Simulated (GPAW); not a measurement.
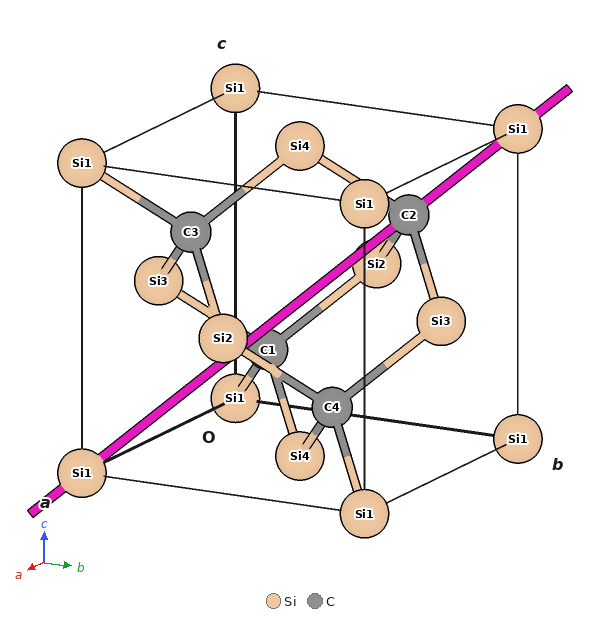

For SiC, an entry of the Crystallography Open Database, as set up for an electronic-structure calculation: the coloured rod is the axis of a symmetry operation of the crystal. Geometry calculated from the standardised cell; symmetry tolerance 0.002 Å.

a = 4.358 Å, b = 4.358 Å, c = 4.358 Å, α = 90.00°, β = 90.00°, γ = 90.00°.

```
atom       x       y       z
 Si1  0.0000  0.0000  0.0000
  C1  0.2500  0.2500  0.2500
 Si2  0.0000  0.5000  0.5000
  C2  0.2500  0.7500  0.7500
 Si3  0.5000  0.0000  0.5000
  C3  0.7500  0.2500  0.7500
 Si4  0.5000  0.5000  0.0000
  C4  0.7500  0.7500  0.2500
```

Take the operation x, y, z → −y+1, z, −x+1.

**What kind of operation is it, and where does it lie?**

It is a 3-fold rotation, about the line along [−1 1 1] through (1/2, 1/2, 1/2).

**Onto which atom does it carry each atom (up to whole multiples of a, b and c)?**

Si1 → Si1, C1 → C3, Si2 → Si4, C2 → C2, Si3 → Si2, C3 → C4, Si4 → Si3, C4 → C1.

**What is the crystal's space group?**

F-43m (No. 216).

Time and hardware: the PBE single point behind this (2 atoms in its input) needed 14 s of wall time on one thread of Arm Neoverse V1. The host was shared, so the time is rough.
